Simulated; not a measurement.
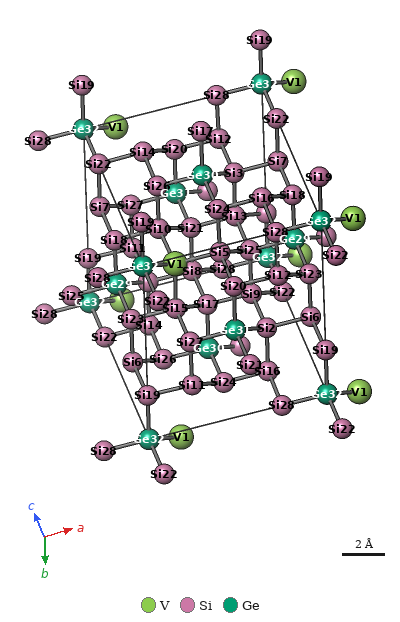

The input geometry of run A (ball-and-stick view of the cell of the calculation, seen at an oblique angle; bonded neighbours outside the cell are drawn too; atoms are numbered from 1 in the order of the input). An atom can appear more than once, as a periodic image.

**What a change does: geometry relaxation on VGe$_{4}$Si$_{27}$**

System: VGe$_{4}$Si$_{27}$ (defect cell, 32 atoms in the cell, total charge +1).
Method of run A: DFT PBE, scalar-relativistic, plane waves, PAW, spin-polarised.

The structure derives from a Materials Project entry. Text and figures count atoms from 1; the logs count them from 0 in places.

**Input, run A**
```yaml
crystal:
  lattice:
    - [-5.5007066961, 5.5007066961, 5.5007066961]
    - [5.5007066961, -5.5007066961, 5.5007066961]
    - [5.5007066961, 5.5007066961, -5.5007066961]
  atoms:
    - { symbol: V, position: [0.2561710158, 0.2561710158, 0.2561710158], spin: 2.0 }
    - { symbol: Si, position: [0.7527147621, 0.7527147621, 0.2530222714] }
    - { symbol: Si, position: [0.7527147621, 0.2530222714, 0.7527147621] }
    - { symbol: Si, position: [0.2530222714, 0.7527147621, 0.7527147621] }
    - { symbol: Si, position: [0.5064685222, 0.2486229975, 0.2486229975] }
    - { symbol: Si, position: [-0.0010936881, 0.7505946932, 0.2497421015] }
    - { symbol: Si, position: [-0.0010936881, 0.2497421015, 0.7505946932] }
    - { symbol: Si, position: [0.4992467613, 0.7494578438, 0.7494578438] }
    - { symbol: Si, position: [0.7494578438, 0.7494578438, 0.4992467613] }
    - { symbol: Si, position: [0.2486229975, 0.2486229975, 0.5064685222] }
    - { symbol: Si, position: [0.2497421015, 0.7505946932, -0.0010936881] }
    - { symbol: Si, position: [0.7505946932, 0.2497421015, -0.0010936881] }
    - { symbol: Si, position: [0.7494578438, 0.4992467613, 0.7494578438] }
    - { symbol: Si, position: [0.2497421015, -0.0010936881, 0.7505946932] }
    - { symbol: Si, position: [0.2486229975, 0.5064685222, 0.2486229975] }
    - { symbol: Si, position: [0.7505946932, -0.0010936881, 0.2497421015] }
    - { symbol: Si, position: [0.5007494645, 0.7485373035, 0.5007494645] }
    - { symbol: Si, position: [-0.0020352257, 0.2465622273, 0.5010341912] }
    - { symbol: Si, position: [-0.0008767809, 0.7455594823, -0.0008767809] }
    - { symbol: Si, position: [0.5010341912, 0.2465622273, -0.0020352257] }
    - { symbol: Si, position: [0.5007494645, 0.5007494645, 0.7485373035] }
    - { symbol: Si, position: [-0.0008767809, -0.0008767809, 0.7455594823] }
    - { symbol: Si, position: [-0.0020352257, 0.5010341912, 0.2465622273] }
    - { symbol: Si, position: [0.5010341912, -0.0020352257, 0.2465622273] }
    - { symbol: Si, position: [0.7485373035, 0.5007494645, 0.5007494645] }
    - { symbol: Si, position: [0.2465622273, -0.0020352257, 0.5010341912] }
    - { symbol: Si, position: [0.2465622273, 0.5010341912, -0.0020352257] }
    - { symbol: Si, position: [0.7455594823, -0.0008767809, -0.0008767809] }
    - { symbol: Ge, position: [0.0008351109, 0.5002162018, 0.5002162018] }
    - { symbol: Ge, position: [0.5002162018, 0.0008351109, 0.5002162018] }
    - { symbol: Ge, position: [0.5002162018, 0.5002162018, 0.0008351109] }
    - { symbol: Ge, position: [-0.0012180438, -0.0012180438, -0.0012180438] }
  host:
    lattice:
      - [5.5007066961, 0.0, 0.0]
      - [0.0, 5.5007066961, 0.0]
      - [0.0, 0.0, 5.5007066961]
    atoms:
      - { symbol: Si, position: [0.2528964932, 0.2528964932, 0.2528964932] }
      - { symbol: Si, position: [0.0, 0.5, 0.5] }
      - { symbol: Si, position: [0.5, 0.5, 0.0] }
      - { symbol: Si, position: [0.5, 0.0, 0.5] }
      - { symbol: Si, position: [0.7471035068, 0.2528964932, 0.7471035068] }
      - { symbol: Si, position: [0.7471035068, 0.7471035068, 0.2528964932] }
      - { symbol: Si, position: [0.2528964932, 0.7471035068, 0.7471035068] }
      - { symbol: Ge, position: [0.0, 0.0, 0.0] }
total_charge: 1
basis:
  ecutwfc: 420
  xc_grid: 2
kpoints:
  mp_grid: { grid: [3, 3, 3], shift: [0.0, 0.0, 0.0] }
hamiltonian:
  xc: pbe
scf:
  occupations: { method: gaussian, width: 0.02 }
output:
  forces: true
  stress: false
  eigenvalues: true
  populations: true
  charged_corrections:
    defect_position: [0.25289649, 0.25289649, 0.25289649]
    epsilon: [[13.5243, 0.0, 0.0], [0.0, 13.5243, 0.0], [0.0, 0.0, 13.5243]]
  write_density: true
  write_potential: true
  elf: true
  volumetric_format: npy
magnetization:
  spin_polarized: true
relax:
  adjacent_minimum: "off"
  f_tol: 0.025
  max_steps: 45
```

Command:
```bash
dft run input.yaml --threads 4 --pin off --max-ram 10240MiB --backend cpu --events-out ev --progress --plain --runs-dir out
```

Hardware: 4 threads of Arm Neoverse V1, 24 GiB of memory available, shared host.

**Output, shortened to warnings, some set-up lines, iterations and results (run A)**
```
WARN: the starting moments were not kept: the SCF closed with an absolute magnetisation of 1.8e-4 μB, where they sum to 2 μB in size (1 site). That is at most 0.1 of that sum. Measured as dr2_m measures the in/out step, that magnetisation stands 2.7e-9 eV from none, at or under the dr2_threshold of 1.6e-5 eV: it is no larger than a step whose dr2_m would equal this threshold. The system may hold …
Basis set: ecut = 420 eV, 12887 PW (Γ), exchange–correlation on 128×128×128 points (8 copies of the dense FFT grid, shifted against one another)
Symmetry: 6 space group operations
k-points: 6 of 27 (time reversal used)
Initial density: superposition of atomic densities (chi_scale 0.1, normalization cell)
[...]
SCF iter   1: F=—  HF=-37264.463591 eV  |F-HF|=—  |Δ(HF+E_count)|=         —  Δρ=2.29e-2 (↑2.15e-2 ↓2.29e-2)  dr2=1.25e1  dr2_m=7.61e-2  M=1.111 μB ∫|m|=2.241 μB  β_m=0.30  …
SCF iter   2: F=—  HF=-37263.746098 eV  |F-HF|=—  |Δ(HF+E_count)|=   7.17e-1  Δρ=1.77e-2 (↑1.66e-2 ↓1.77e-2)  dr2=8.07e0  dr2_m=4.83e-2  M=1.111 μB ∫|m|=2.213 μB  β_m=0.62  …
SCF iter   3: F=—  HF=-37262.271312 eV  |F-HF|=—  |Δ(HF+E_count)|=    1.47e0  Δρ=3.71e-3 (↑3.71e-3 ↓2.34e-3)  dr2=2.81e-1  dr2_m=1.33e-2  M=1.111 μB ∫|m|=2.030 μB  β_m=0.63  …
SCF iter   4: F=—  HF=-37262.298894 eV  |F-HF|=—  |Δ(HF+E_count)|=         —  Δρ=4.02e-3 (↑4.02e-3 ↓2.59e-3)  dr2=8.39e-2  dr2_m=5.03e-2  M=1.111 μB ∫|m|=1.744 μB  β_m=0.63  …
SCF iter   5: F=—  HF=-37262.355915 eV  |F-HF|=—  |Δ(HF+E_count)|=   5.70e-2  Δρ=2.74e-3 (↑2.74e-3 ↓1.80e-3)  dr2=4.11e-2  dr2_m=2.56e-2  M=1.100 μB ∫|m|=1.638 μB  β_m=0.77  …
[... 30 lines ...]
SCF iter   5: F=—  HF=-37262.437003 eV  |F-HF|=—  |Δ(HF+E_count)|=   2.66e-7  Δρ=2.98e-6 (↑2.98e-6 ↓2.85e-6)  dr2=2.61e-7  dr2_m=1.22e-8  M=-0.000 μB ∫|m|=0.000 μB  β_m=0.78  …
SCF iter   6: F=—  HF=-37262.437003 eV  |F-HF|=—  |Δ(HF+E_count)|=   1.06e-7  Δρ=1.15e-6 (↑1.15e-6 ↓8.87e-7)  dr2=2.14e-8  dr2_m=1.85e-9  M=-0.000 μB ∫|m|=0.000 μB  β_m=0.89  …
SCF iter   7: F=-37262.437003 eV  HF=-37262.437003 eV  |F-HF|=2.01e-9  |Δ(HF+E_count)|=   1.55e-8  Δρ=4.70e-7 (↑3.52e-7 ↓4.70e-7)  dr2=3.28e-9  dr2_m=1.50e-10  M=-0.000 μB …
SCF 3 converged in 7 iterations: F = -37262.437003 eV  dr2 = 3.28e-9
relax step   3: F+E_penalty+E_count = -37262.43700286 eV  Δ(F+E_penalty+E_count) = -1.281e-3 eV  max|allowed force component| = 1.091e-2 eV/Å  Δτ_max = 0.0136 Å  (7 SCF …
SCF converged after 7 iterations
Magnetization: -0.0000 μB (88.0000 up, 88.0000 down)
Absolute magnetization: 0.0001 μB (∫|ρ↑−ρ↓|, with the PAW one-centre terms)
Spin contamination: 0.0000 ħ² per cell (⟨S²⟩ above its minimum at these occupations)
Per-site moments (μB) at R_I (Å): [(-3.800598179084713e-5, 1.0063681133834421), (7.915639320002363e-7, 0.9749301345690516), (7.915639321086123e-7, 0.9749301345690524), (7.915639320152185e-7, 0.9749301345690524), (2.422967669852757e-6, 0.9767020724890565), (7.245823178029318e-7, 0.9745947692225769), …
Free energy (F): -37262.437003 eV
Harris-Foulkes:  -37262.437003 eV  (|F-HF|=2.01e-9)
Internal energy: -37262.437003 eV  (E = F + TS)
E sigma→0 (E₀):  -37262.437003 eV
Fermi energy:    6.158599 eV
--- Per-component energies (eV) ---
  E_band       = -827.290501
  E_kinetic    = 1846.437192
  E_local      = -14819.574437  (includes V_loc(G=0)·N_el)
  E_nonlocal   = 2328.194489
  E_hartree    = 6500.325981
  E_xc         = -1906.936414
  E_vxc        = -1664.963428  (∫ρ·V_xc dr)
  E_paw        = -23037.302722  (= ΣΔE_a)
  E_vpaw       = -1518.039426  (= ΣTr[D̂ρ^β])
  E_aug_tail   = 0.001623  (compensation charges beyond the density's cutoff)
  E_ewald      = -8173.582716
  E_smearing   = -0.000000  (= −TS)
  E_closure    = 0.000000  (closes the sum)
  E_deformation_potential = 12.687506  (in the stress; not in F)
  Σ components = -37262.437003   (vs F -37262.437003, Δ=0.00e0)
--- Forces (eV/Å), atoms counted from 1 ---
  atom   1  V      0.01091463     0.01091463     0.01091463
[...]
```

For run B the input was changed thus:
```diff
-    - { symbol: V, position: [0.2561710158, 0.2561710158, 0.2561710158], spin: 2.0 }
+    - { symbol: V, position: [0.2561710158, 0.2561710158, 0.2561710158], spin: 3.0 }
-total_charge: 1
```

What does this change do to the results?

The total energies belong to different systems, so their difference says nothing on which is more stable or more accurate. The gap of 0.16 eV on the mesh closes. The net moment of the cell goes from 0.00 to 1.02 μB. A charged cell is computed with a uniform neutralising background, so its energy and pressure depend on the cell and aren't those of a real crystal. The SCF takes 18 iterations over all geometry steps against 34. On the same kind of shared host run B took about 0.59 times as long.

**Output, shortened to warnings, some set-up lines, iterations and results (run B)**
```
Basis set: ecut = 420 eV, 12887 PW (Γ), exchange–correlation on 128×128×128 points (8 copies of the dense FFT grid, shifted against one another)
Symmetry: 6 space group operations
k-points: 6 of 27 (time reversal used)
Initial density: superposition of atomic densities (chi_scale 0.1, normalization cell)
[...]
SCF iter   1: F=—  HF=-37257.705354 eV  |F-HF|=—  |Δ(HF+E_count)|=         —  Δρ=2.27e-2 (↑2.24e-2 ↓2.27e-2)  dr2=1.14e1  dr2_m=3.34e-1  M=2.111 μB ∫|m|=2.818 μB  β_m=0.30  …
SCF iter   2: F=—  HF=-37257.148087 eV  |F-HF|=—  |Δ(HF+E_count)|=   5.57e-1  Δρ=1.78e-2 (↑1.71e-2 ↓1.78e-2)  dr2=7.39e0  dr2_m=1.82e-1  M=2.111 μB ∫|m|=2.814 μB  β_m=0.65  …
SCF iter   3: F=—  HF=-37256.077655 eV  |F-HF|=—  |Δ(HF+E_count)|=    1.07e0  Δρ=4.50e-3 (↑4.50e-3 ↓2.32e-3)  dr2=2.66e-1  dr2_m=2.55e-2  M=2.111 μB ∫|m|=2.671 μB  β_m=0.64  …
SCF iter   4: F=—  HF=-37256.147458 eV  |F-HF|=—  |Δ(HF+E_count)|=         —  Δρ=5.40e-3 (↑5.40e-3 ↓3.47e-3)  dr2=9.28e-2  dr2_m=1.02e-1  M=1.681 μB ∫|m|=2.262 μB  β_m=0.64  …
SCF iter   5: F=—  HF=-37256.205227 eV  |F-HF|=—  |Δ(HF+E_count)|=   5.78e-2  Δρ=2.82e-3 (↑2.82e-3 ↓2.07e-3)  dr2=3.34e-2  dr2_m=3.02e-2  M=1.614 μB ∫|m|=2.151 μB  β_m=0.82  …
[... 12 lines ...]
SCF iter   2: F=—  HF=-37256.242043 eV  |F-HF|=—  |Δ(HF+E_count)|=   1.63e-8  Δρ=1.10e-6 (↑1.10e-6 ↓6.64e-7)  dr2=3.50e-8  dr2_m=2.46e-9  M=1.017 μB ∫|m|=1.683 μB  β_m=0.65  …
SCF iter   3: F=—  HF=-37256.242043 eV  |F-HF|=—  |Δ(HF+E_count)|=   9.10e-9  Δρ=6.47e-7 (↑6.47e-7 ↓3.84e-7)  dr2=2.06e-8  dr2_m=7.16e-10  M=1.017 μB ∫|m|=1.683 μB  β_m=0.82  …
SCF iter   4: F=-37256.242043 eV  HF=-37256.242043 eV  |F-HF|=8.45e-9  |Δ(HF+E_count)|=   2.84e-9  Δρ=8.48e-7 (↑8.48e-7 ↓2.31e-7)  dr2=9.46e-9  dr2_m=7.82e-10  M=1.017 μB …
SCF 2 converged in 4 iterations: F = -37256.242043 eV  dr2 = 9.46e-9
relax step   2: F+E_penalty+E_count = -37256.24204340 eV  Δ(F+E_penalty+E_count) = -1.519e-6 eV  max|allowed force component| = 1.761e-2 eV/Å  Δτ_max = 0.0000 Å  (4 SCF …
SCF converged after 4 iterations
Magnetization: 1.0166 μB (89.0083 up, 87.9917 down)
Absolute magnetization: 1.6839 μB (∫|ρ↑−ρ↓|, with the PAW one-centre terms)
Spin contamination: 0.1503 ħ² per cell (⟨S²⟩ above its minimum at these occupations)
Per-site moments (μB) at R_I (Å): [(1.0428862292102528, 1.0038589849599977), (-0.006078426645319599, 0.9746891670257152), (-0.006078426645319666, 0.9746891670257152), (-0.006078426645319678, 0.9746891670257152), (-0.02313987747623551, 0.9754507737046425), (-0.0032382494662162196, …
Free energy (F): -37256.242043 eV
Harris-Foulkes:  -37256.242043 eV  (|F-HF|=8.45e-9)
Internal energy: -37256.236805 eV  (E = F + TS)
E sigma→0 (E₀):  -37256.239424 eV
Entropy (-TS):   -0.005239 eV (-0.164 meV/atom)
Fermi energy:    6.210592 eV
--- Per-component energies (eV) ---
  E_band       = -815.229713
  E_kinetic    = 1860.502317
  E_local      = -14837.665691  (includes V_loc(G=0)·N_el)
  E_nonlocal   = 2332.845716
  E_hartree    = 6513.715597
  E_xc         = -1917.057681
  E_vxc        = -1678.133437  (∫ρ·V_xc dr)
  E_paw        = -23039.041978  (= ΣΔE_a)
  E_vpaw       = -1520.207686  (= ΣTr[D̂ρ^β])
  E_aug_tail   = 0.001621  (compensation charges beyond the density's cutoff)
  E_ewald      = -8169.536705
  E_smearing   = -0.005239  (= −TS)
  E_closure    = -0.000000  (closes the sum)
  Σ components = -37256.242043   (vs F -37256.242043, Δ=0.00e0)
--- Forces (eV/Å), atoms counted from 1 ---
  atom   1  V      0.01262238     0.01262238     0.01262238
[...]
```

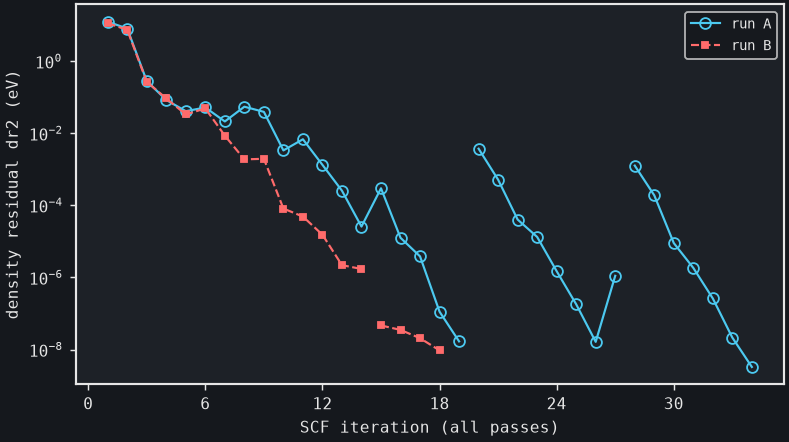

Convergence of the two runs: density residual dr2 against the SCF iteration. A break in a curve parts two SCF passes. Run A takes 34 iterations in all, and run B takes 18.

**The two runs side by side**

| quantity | run A | run B |
| --- | --- | --- |
| outcome | converged | converged |
| free energy per atom (eV) | −1164.4512 | −1164.2576 |
| gap on the mesh (eV) | 0.16 | 0.00 |
| net moment of the cell (μB) | 0.00 | 1.02 |
| absolute moment of the cell (μB) | 0.00 | 1.68 |
| largest force (eV/Å) | 0.019 | 0.022 |
| SCF iterations | 34 | 18 |
| irreducible k-points | 6 | 6 |
| wall time (shared host) | 3.8 min | 2.3 min |

For run A: Warnings: starting moments were lost or changed. The cell is charged and computed with a neutralising background, so its energy and pressure depend on the cell and aren't those of a real crystal.
